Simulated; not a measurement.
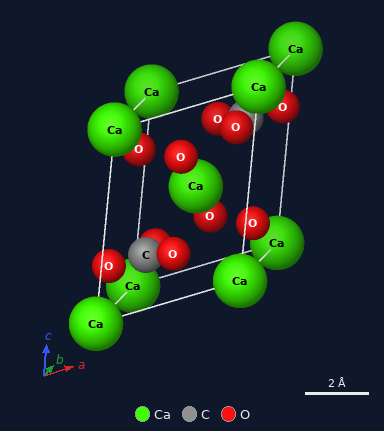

This spheres-only model is shown slightly off an axis. The edges of the cell (the run's own, in a reduced setting) are marked.

```xyz
10
Lattice="-2.4810 4.2972 0.0000 -4.9620 0.0000 0.0000 -2.4810 1.4324 5.6545" Properties=species:S:1:pos:R:3 pbc="T T T"
Ca    0.0000    0.0000    0.0000
Ca   -4.9620    2.8648    2.8273
C    -7.4429    4.2972    4.2409
C    -2.4810    1.4324    1.4136
O    -6.1678    4.2972    4.2409
O    -5.5995    1.1043    4.2409
O    -3.1186    3.1928    4.2409
O    -3.7562    1.4324    1.4136
O    -4.3244    4.6252    1.4136
O    -6.8053    2.5367    1.4136
```

Level of theory and settings: DFT, PAW plane waves, r2SCAN, plane-wave cutoff 500 eV, k-points about 0.25 Å⁻¹ apart, Fermi-Dirac smearing of 0.1 eV, no spin polarisation.

> How are the electrons shared out in a Bader analysis?

Ca +1.66 e; C +2.41 e; O -1.36 e.

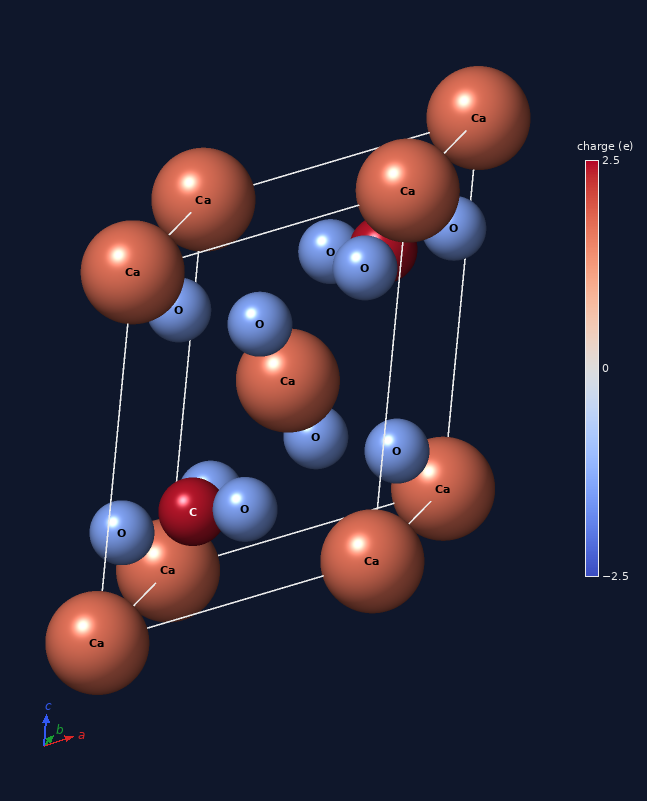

The atoms coloured by those charges.

The geometry is that of a structure as deposited in the Crystallography Open Database, scaled to 98.5 % of the listed volume, without relaxation. A calculation with the program used it as input.

At this level of theory the cell isn't at rest (forces up to 0.7 eV/Å), so its distances can differ from those at equilibrium, the more so the softer the solid.

Run time: the run behind this (10 atoms in its input) took 2.5 min (wall time) on one thread of AMD EPYC 7R43 (Zen 3). Launch command: `dft run input.yaml --threads 1 --pin off --max-ram 2560MiB --backend cpu --events-out ev --progress --plain --runs-dir out`. The host was shared with other jobs. The program was a development build.
